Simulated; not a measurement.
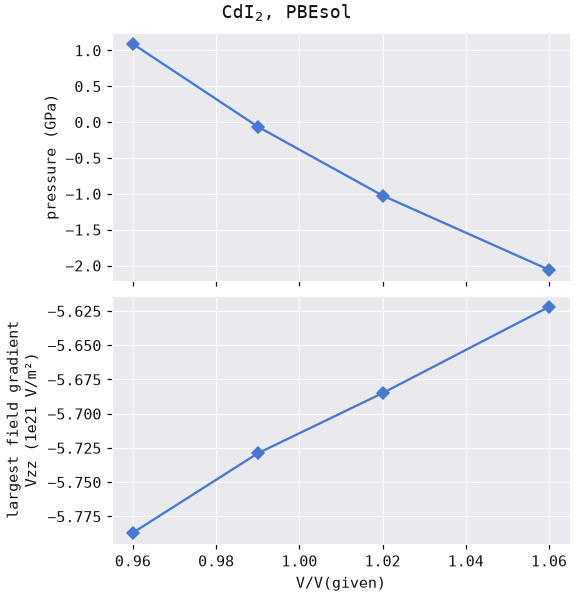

The picture above shows the pressure and largest field gradient Vzz against V/V(given) for CdI₂, space group P-3m1 (No. 164).

Cell as given: a = 4.244 Å, b = 4.244 Å, c = 6.859 Å, α = 90.00°, β = 90.00°, γ = 120.00°; 3 atoms.

Method: periodic Kohn-Sham DFT of a crystal at fixed atoms, scaled to the stated factor times the given cell; pressure positive in compression. Level: PBEsol.

method frozen-core PAW; relativity scalar; k mesh 8×8×5; occupations Fermi–Dirac; smearing width 0.03 eV; wave cutoff 420 eV; PAW set soft_2.

V(given) is 35.66 Å³/atom.

Give the values behind the plot as a table.

```tsv
V/V(given)	pressure (GPa)	largest field gradient Vzz (1e21 V/m²)
0.96	1.090	-5.787
0.99	-0.063	-5.729
1.02	-1.024	-5.685
1.06	-2.059	-5.622
```

Keep in mind: PAW files made with PBE; field gradient without spin-orbit coupling on heavy atoms; no spin-orbit coupling on heavy atoms; the atomic fractions, and in a volume scan the shape, are frozen while scaling, which makes layered, chain and framework solids too stiff.

Time and hardware: 4 timed runs behind this (inputs of 3 atoms) took 8.5 to 12 s of wall time each, on one thread of Intel Xeon Platinum 8259CL (Skylake/Cascade Lake). Launch command: `dft run input.yaml --threads 1 --pin off --max-ram 4096MiB --backend cpu --events-out ev --progress --plain --runs-dir out`. The hosts were shared, and the program was a development build.
